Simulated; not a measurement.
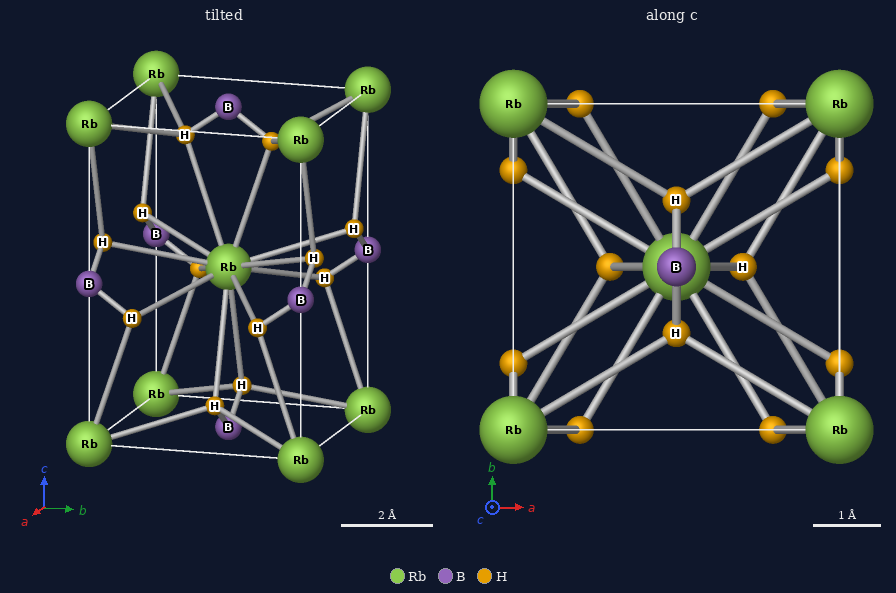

The image is a ball-and-stick drawing of a crystal, viewed slightly off an axis and along the c axis. The edges of the conventional unit cell are marked.

RbBH4, space group I-4m2 (No. 119), a = 4.902 Å, b = 4.902 Å, c = 7.275 Å, α = 90.00°, β = 90.00°, γ = 90.00°. Origin of the cell: a structure listed in the Materials Project. The cell was then strained or its atoms displaced on purpose. It was run through an electronic-structure code as a DFT input.

This one geometry was computed with an electronic-structure code (DFT, plane waves, PAW) at three levels of theory: r2SCAN, HSE06 and PBE. It was relaxed with r2SCAN and then strained.

### How does the band gap change with the level of theory?

PBE: a gap of 6.08 eV, direct; r2SCAN: a gap of 6.49 eV, indirect; HSE06: a gap of 7.33 eV, indirect.

### Collect the results in a table.

| level | cutoff (eV) | k-mesh of the run's cell | gap (eV) | pressure (GPa) |
| --- | --- | --- | --- | --- |
| r2SCAN | 500 | 6×6×6 | 6.49 | -0.5 |
| HSE06 | 420 | 4×4×4 | 7.33 | -0.2 |
| PBE | 420 | 6×6×6 | 6.08 | 0.3 |

Gaps are taken on the k-mesh or band path of each run.

Wall time of the runs with 6 atoms in the input: PBE single point, 1.7 s; r2SCAN single point, 4.2 s; HSE06 single point, 19 s. They ran on 4 threads of Arm Neoverse V1. This isn't a like-for-like benchmark. The hosts were shared, and the program was a development build.
